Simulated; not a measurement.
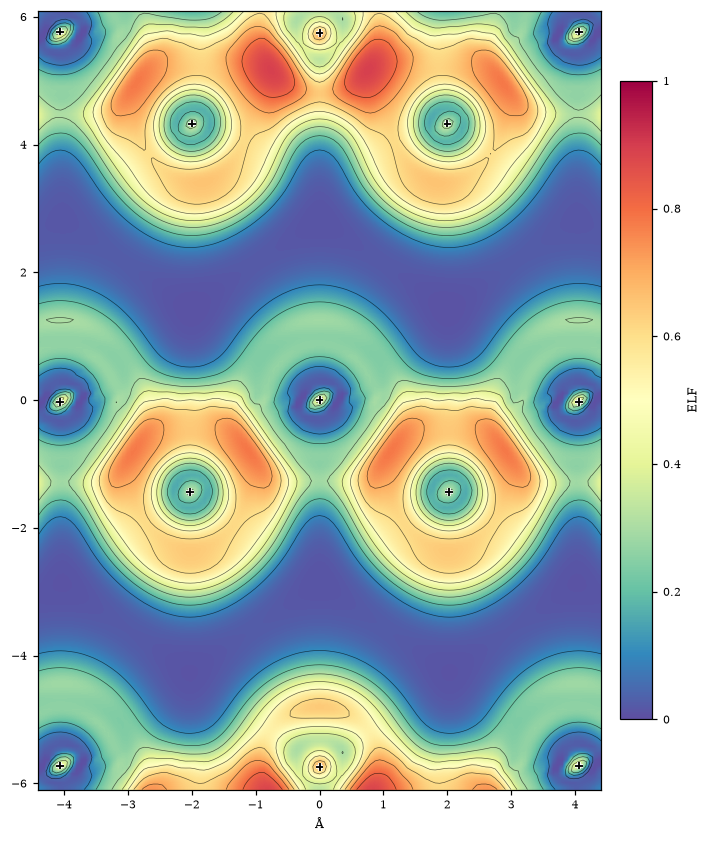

The ELF on a plane through atoms (crosses mark nuclei in the plane).

These are results of an electronic-structure code, DFT PBE, scalar-relativistic, plane waves, PAW, not measurements.

Candidates:
A. Te₂Pt (slab), a = 4.02 Å, b = 4.02 Å, c = 31.44 Å, α = 90.00°, β = 90.00°, γ = 120.00°. 
B. GaCu₂₅ (cell with a defect), a = 7.70 Å, b = 7.70 Å, c = 7.70 Å, α = 60.00°, β = 60.00°, γ = 60.00°. Computed without spin polarisation.
C. Ga₇SiAs₈ (cell with a defect), a = 8.13 Å, b = 8.13 Å, c = 8.13 Å, α = 60.00°, β = 60.00°, γ = 60.00°. The program warned that a starting moment wasn't kept; spin-polarised, but the moments vanished.

Which system is this?

Answer. Candidate C: Ga₇SiAs₈ on the (011̄) plane of the calculation cell, which holds Si, Ga and As. Si–As (2.45 Å): the ELF peaks at about 0.90 between the atoms. Ga–As (2.47 Å): the ELF peaks at about 0.80 between the atoms.

Run times: 3 timed runs behind this (inputs of 3 to 26 atoms) needed 11 s to 1.7 min of wall time each, on 2 to 4 threads of AMD EPYC 9R45 (Zen 5) or Intel Xeon 6975P-C (Granite Rapids). The hosts were shared, and the program was a development build.
